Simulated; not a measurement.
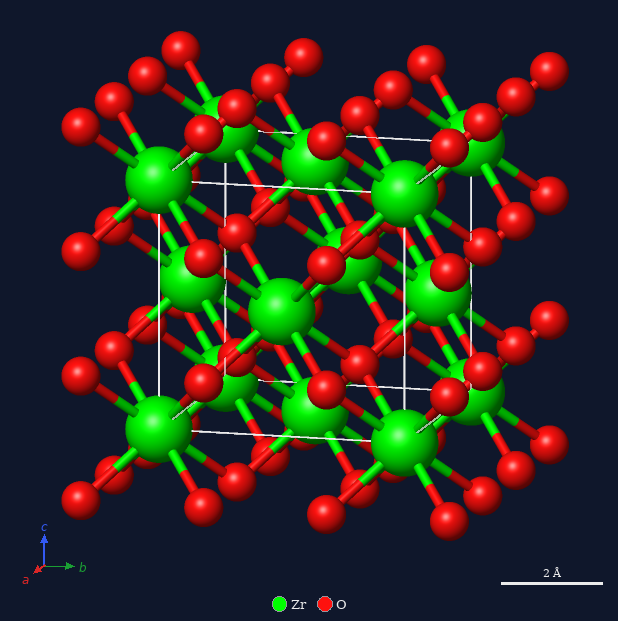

The figure gives a ball-and-stick picture of the atoms, viewed slightly off an axis. The box is the conventional unit cell; atoms on or close to its faces, edges and corners are drawn wherever they repeat. Atoms of adjacent cells appear where they bond to atoms in the box.

ZrO₂, fluorite (CaF₂ type), space group Fm-3m (No. 225), a = 5.089 Å, b = 5.089 Å, c = 5.089 Å, α = 90.00°, β = 90.00°, γ = 90.00°. The structure comes from a structure as deposited in the Crystallography Open Database. Earlier steps of the study may have refined or changed the cell and positions. The program was used for an electronic-structure calculation on it.

This one geometry was computed with an electronic-structure code (DFT, plane waves, PAW) at six levels of theory: PBE with spin-orbit coupling, dielectric-dependent PBE0 (fraction 1/eps_inf of PBE), Hartree-Fock, HSE06, PBE0 and r2SCANh. It was relaxed beforehand with r2SCAN.

Question: Which level gives the highest pressure at this volume, and what does that say about its equilibrium volume?

Answer: Highest: PBE with spin-orbit coupling (3.8 GPa), which points to the largest equilibrium volume. Lowest, with the smallest volume: HSE06 (-3.0 GPa) and PBE0 (-2.9 GPa). Levels within 0.5 GPa of each other can't be told apart.

Question: How does the band gap change with the level of theory?

Answer: PBE with spin-orbit coupling: a gap of 3.36 eV, indirect; r2SCANh: a gap of 4.76 eV, indirect; dielectric-dependent PBE0 (fraction 1/eps_inf of PBE): a gap of 4.97 eV, indirect; HSE06: a gap of 4.98 eV, indirect; PBE0: a gap of 5.73 eV, indirect; Hartree-Fock: a gap of 13.90 eV, indirect.

Question: Collect the results in a table.

Answer:
| level | cutoff (eV) | k-mesh of the run's cell | gap (eV) | pressure (GPa) |
| --- | --- | --- | --- | --- |
| PBE with spin-orbit coupling | 420 | 8×8×8 | 3.36 | 3.8 |
| dielectric-dependent PBE0 (fraction 1/eps_inf of PBE) | 420 | 6×6×6 | 4.97 | -0.9 |
| Hartree-Fock | 420 | 6×6×6 | 13.90 | 2.1 |
| HSE06 | 420 | 6×6×6 | 4.98 | -3.0 |
| PBE0 | 420 | 6×6×6 | 5.73 | -2.9 |
| r2SCANh | 500 | 6×6×6 | 4.76 | -1.9 |

Gaps are taken on the k-mesh or band path of each run.

Cost: 6 timed runs behind this (inputs of 3 atoms) took 3.7 to 52 s of wall time each (median 36 s), on 2 threads of Arm Neoverse V2. For example: PBE0 single point, 34 s; HSE06 single point, 35 s; r2SCANh single point, 52 s. Launch command: `dft run input.yaml --threads 2 --pin off --max-ram 2211MiB --backend cpu --events-out ev --progress --plain --runs-dir out`. The times give a sense of scale, and aren't a controlled comparison. The hosts were shared, and the program was a development build.
